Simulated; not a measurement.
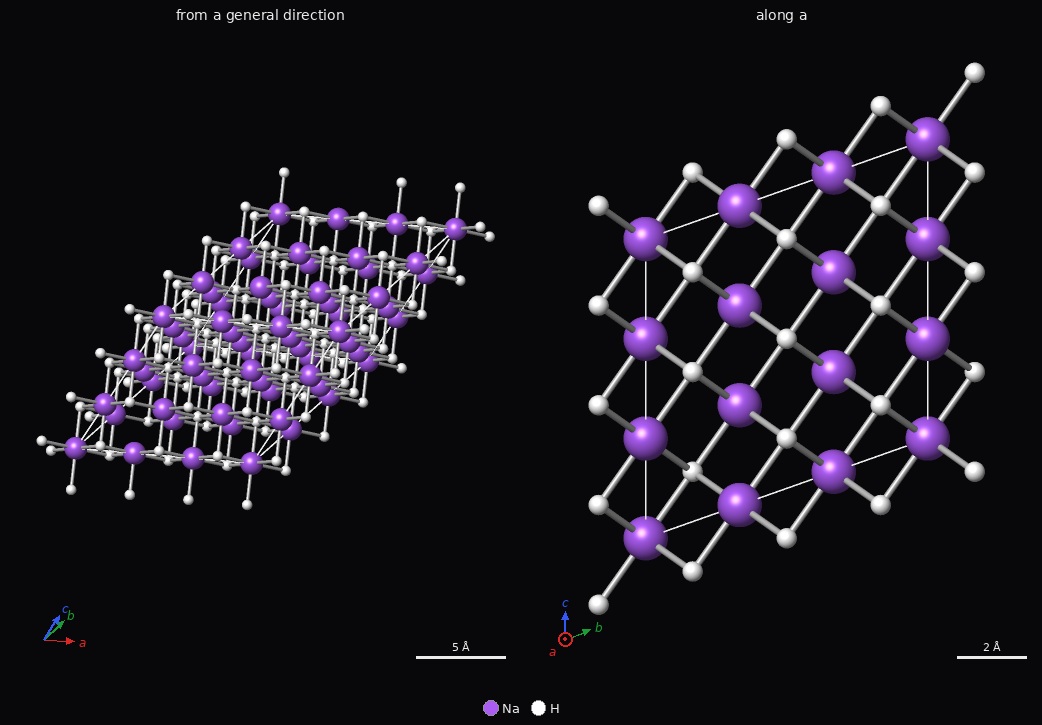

A ball-and-stick rendering, viewed from a general direction and along the a axis. The edges of the simulation cell are marked. A few atoms beyond the faces are included.

Treated as bonds: H–Na up to 2.66 Å (cut-off distances).

The composition is Na27H26.

Question: Describe the coordination of H.

Answer: Six Na in an octahedral arrangement at about 2.4 Å.

Question: Does the bonding give isolated units, chains, sheets or a framework?

Answer: The bonds build a three-dimensional framework.

The starting point was a structure listed in the Materials Project, repeated into a supercell with a point defect put in. Earlier steps of the study may have refined or changed the cell and positions. A calculation with the program used it as input.

At this level of theory the cell isn't at rest (force components up to 0.7 eV/Å), so its distances can differ from those at equilibrium, the more so the softer the solid.

Run time: the run behind this (53 atoms in its input) took 58 s of wall time on one thread of Arm Neoverse V2, with a peak memory of 1.3 GiB. The host was shared, so the time is rough. The program was a development build.
